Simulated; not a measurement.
System: Mg, space group Im-3m (No. 229).

Starting cell:
```
Mg
1.0
    -1.47650    1.47650    1.47650
     1.47650   -1.47650    1.47650
     1.47650    1.47650   -1.47650
Mg
1
Direct
  0.00000 0.00000 0.00000
```

Input of one of the runs behind the figure:
```
crystal:
  lattice:
    - [-1.4862784307, 1.4862784307, 1.4862784307]
    - [1.4862784307, -1.4862784307, 1.4862784307]
    - [1.4862784307, 1.4862784307, -1.4862784307]
  atoms:
    - { symbol: Mg, position: [0.0, 0.0, 0.0] }
kpoints:
  mp_grid: { grid: [19, 19, 19] }
  band_path:
    path:
      - [0.0, 0.0, 0.0]
      - [0.5, -0.5, 0.5]
      - [0.0, 0.0, 0.5]
      - [0.0, 0.0, 0.0]
      - [0.25, 0.25, 0.25]
      - [0.5, -0.5, 0.5]
      - [0.25, 0.25, 0.25]
      - [0.0, 0.0, 0.5]
    npoints: 5
scf:
  occupations: { method: fermi_dirac, width: 0.03 }
hamiltonian:
  xc: lda
  pseudopotentials: { kind: all_electron, lapw: { basis_error: 0.0005 } }
output:
  forces: true
  stress: true
  eigenvalues: true
```

Run as:
```bash
dft run input.yaml --threads 1 --pin off --max-ram 3072MiB --backend cpu --events-out ev --progress --plain --runs-dir out
```

Method: periodic Kohn-Sham DFT of a crystal at fixed atoms, scaled to the stated factor times the given cell; pressure positive in compression, energy less spherical unpolarised free atoms. Level: LDA.

- method: all-electron LAPW
- relativity: scalar
- k mesh: 19×19×19
- occupations: Fermi–Dirac
- smearing width: 0.03 eV
- basis error target: 0.5 (meV/atom)
- nucleus: Gaussian

V(given) is 12.88 Å³/atom.

Describe the result: the energy less free atoms and pressure against V/V(given). The V/V(given) takes the values 0.96, 0.99, 1.02, 1.06.

The energy less free atoms falls from −0.5552 eV/atom at V/V(given) 0.96 to −0.9875 eV/atom at 1.06. The pressure falls from 64.9 GPa at V/V(given) 0.96 to 44.0 GPa at 1.06.

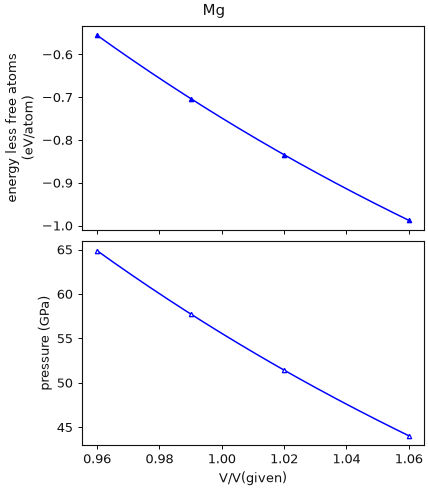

Keep in mind: the volumes run don't bracket the minimum of the energy, so any equilibrium value is extrapolated.

Cost: 4 timed runs behind this took 4.3 to 5.4 s of wall time each, on one thread of Intel Xeon 6975P-C (Granite Rapids). The hosts were shared with other jobs. The program was a development build.
